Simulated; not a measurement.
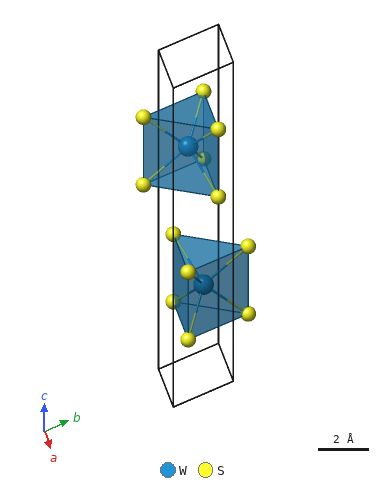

Shown here is a polyhedral view of the crystal, taken from a general direction. The unit cell is outlined; an atom on or near a face, edge or corner is repeated at each equivalent position. Some neighbours outside the box are added.

WS₂, a = 3.06 Å, b = 3.18 Å, c = 15.02 Å, α = 90.00°, β = 90.00°, γ = 118.76°.

Method used: DFT PBE, scalar-relativistic, plane waves, PAW. It ran with a 420 eV plane-wave basis, a 12×12×2 grid in reciprocal space, Gaussian smearing of 0.02 eV, no spin polarisation.

Question: Metal or not?

Answer: A semiconductor at this level, with a gap of 1.72 eV.

Question: Would the cell expand or shrink if it could?

Answer: The computed pressure is 2.9 GPa (compressed: it would expand). The stress isn't hydrostatic: its largest component is 8.7 GPa in size.

Provenance: a structure listed in the Materials Project. Later steps of the study changed the cell or its atoms. It was run through an electronic-structure code as a DFT input.

The run behind this (6 atoms in its input, 3 SCF iterations) took 2.4 min on one thread of AMD EPYC (Zen 3), with a peak memory of 0.68 GiB. The host was shared, and the program was a development build.
